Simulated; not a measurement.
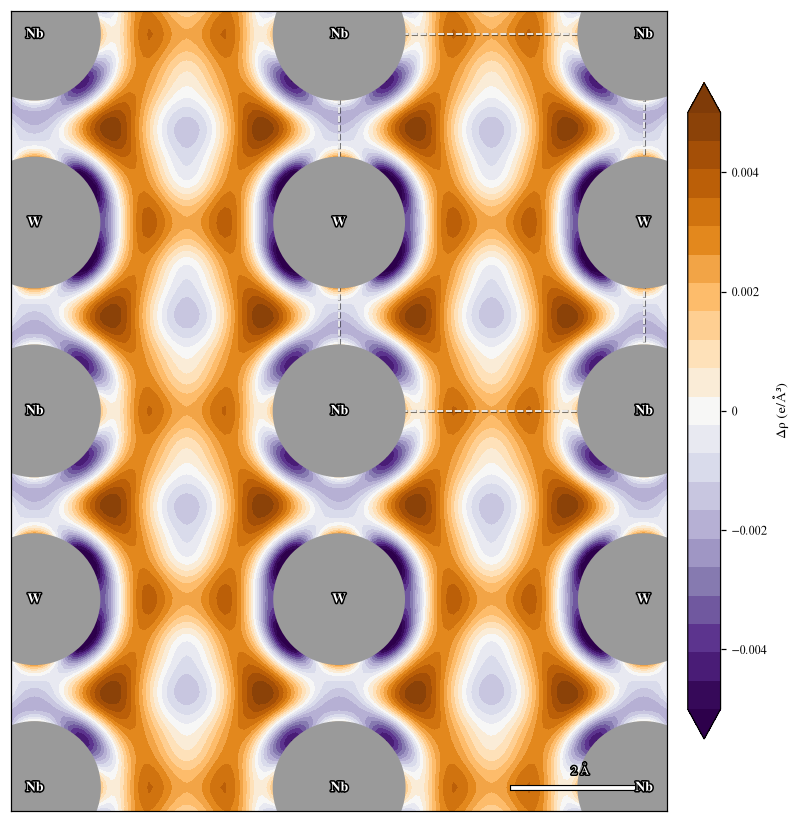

NbW: difference of two self-consistent densities at the same geometry, ρ(r2SCAN) − ρ(PBE), on the (101) plane of the conventional cell. Grey discs cover the cores, where the PAW densities can't be compared. Cores are masked to 1.0 Å (Nb) and 1.0 Å (W).

Space group Cmmm. Spin-orbit coupling, left out here, splits and shifts the levels of such heavy elements, by tenths of an eV up to several eV. The cell comes from a database of computed structures, not from a measurement.

Both runs: unnamed code, scalar-relativistic, plane waves and PAW, same cutoff, k-points and PAW files (made with PBE).

What differs between the two levels of theory?

Answer. Against PBE, and outside the masked cores, the largest gain, 0.005 e/Å³, lies 1.8 Å from a niobium nucleus and 1.9 Å from a tungsten one, and the largest loss lies at the edge of the masked core of W. Bader charges are Nb +0.43 and W −0.43 e with PBE and Nb +0.50 and W −0.50 e with r2SCAN. Among metals such charges hang on how the charge between the atoms is shared out. At this volume the pressure is 0 GPa with PBE and −2 GPa with r2SCAN.

Run times: 19 s (r2SCAN) and 16 s (base cell), on 1 thread of Intel(R) Xeon(R) 6975P-C (Granite Rapids), on a shared host.
